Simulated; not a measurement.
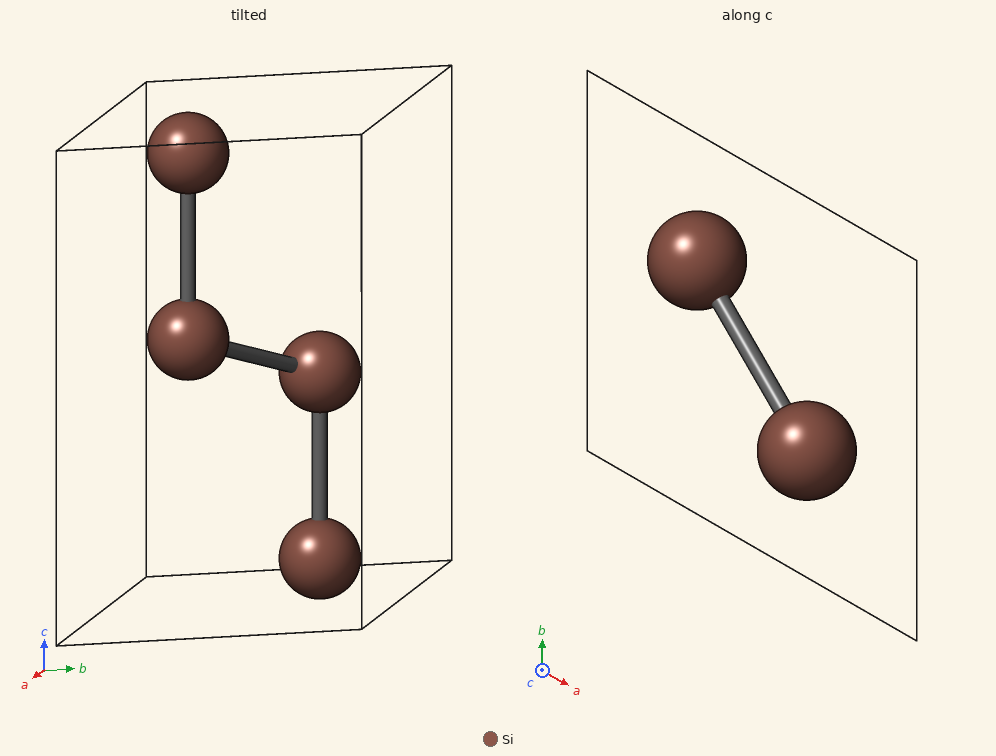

Drawn in the ball-and-stick manner and seen slightly off an axis and along the c axis. Thin lines show the conventional unit cell, with boundary atoms drawn in all their periodic places.

Si, space group P6_3/mmc (No. 194), a = 3.86 Å, b = 3.86 Å, c = 6.26 Å, α = 90.00°, β = 90.00°, γ = 120.00°.

Level of theory and settings: unnamed code, DFT LDA, scalar-relativistic, plane waves, PAW, a 420 eV plane-wave basis, k-point mesh 12×12×6, Gaussian smearing of 0.02 eV, no spin polarisation.

What is the electronic character?

A semiconductor at this level, with a gap of 0.26 eV on the k-mesh (the true edges may lie between mesh points, so the gap can be somewhat smaller).

The structure was taken from a structure listed in the Materials Project. It was relaxed with the program, DFT LDA, scalar-relativistic, plane waves, PAW under a constraint or pressure on the cell, so some stress remains.

The LDA cell relaxation behind this (4 atoms in its input) took 35 s (wall time) on one thread of Arm Neoverse V1, with a peak memory of 0.35 GiB. The host was shared with other jobs. The program was a development build.
